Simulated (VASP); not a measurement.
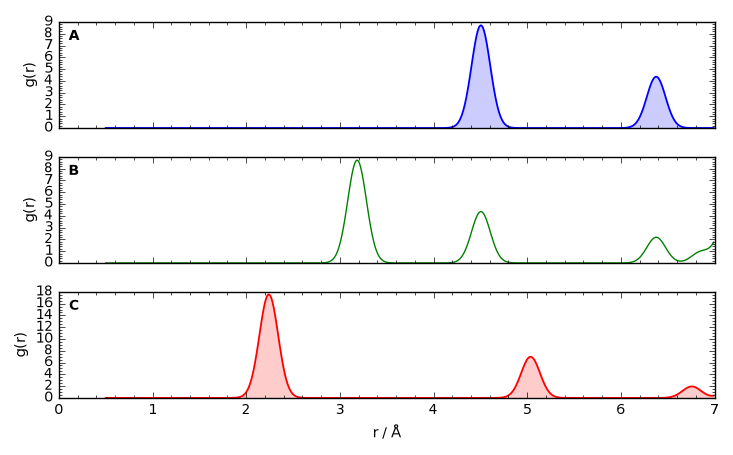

Partial pair correlation functions g(r) computed from the static structure of CuCl2, each distance broadened by a Gaussian of σ = 0.10 Å. Structure used: a cell listed in the Materials Project, as set up for an electronic-structure calculation.

```cif
data_structure
_symmetry_space_group_name_H-M 'P 1'
_symmetry_Int_Tables_number 1
_cell_length_a 4.5097
_cell_length_b 4.5097
_cell_length_c 13.7198
_cell_angle_alpha 90.000
_cell_angle_beta 90.000
_cell_angle_gamma 90.000
_cell_volume 279.03
loop_
_atom_site_label
_atom_site_type_symbol
_atom_site_fract_x
_atom_site_fract_y
_atom_site_fract_z
_atom_site_occupancy
Cu1 Cu 0.00000 0.00000 0.00000 1
Cl1 Cl 0.50000 0.00000 0.00000 1
Cl2 Cl 0.00000 0.50000 0.00000 1
Cu2 Cu 0.50000 0.50000 0.50000 1
Cl3 Cl 0.00000 0.50000 0.50000 1
Cl4 Cl 0.50000 0.00000 0.50000 1
```

**Assign each lettered curve to its atom pair.**

panel A is Cu–Cu (first distance 4.51 Å); panel B is Cl–Cl (first distance 3.19 Å); panel C is Cu–Cl (first distance 2.25 Å).

**Tabulate the first and second shells, merging distances less than 0.12 Å apart and averaging over sites.**

```tsv
pair	first shell (Å)	neighbours in it	second shell (Å)	neighbours in the second
Cu–Cu	4.51	4 Cu per Cu	6.38	4
Cl–Cl	3.19	4 Cl per Cl	4.51	4
Cu–Cl	2.25	4 Cl per Cu	5.04	8
```

Cost: the PBE single point behind this (3 atoms in its input) took 8.4 min on one MPI rank of AMD EPYC 7R43 (Zen 3). Command: `mpirun -np 1 vasp_std > vasp.out`. The host was shared with other jobs, which can slow a run.
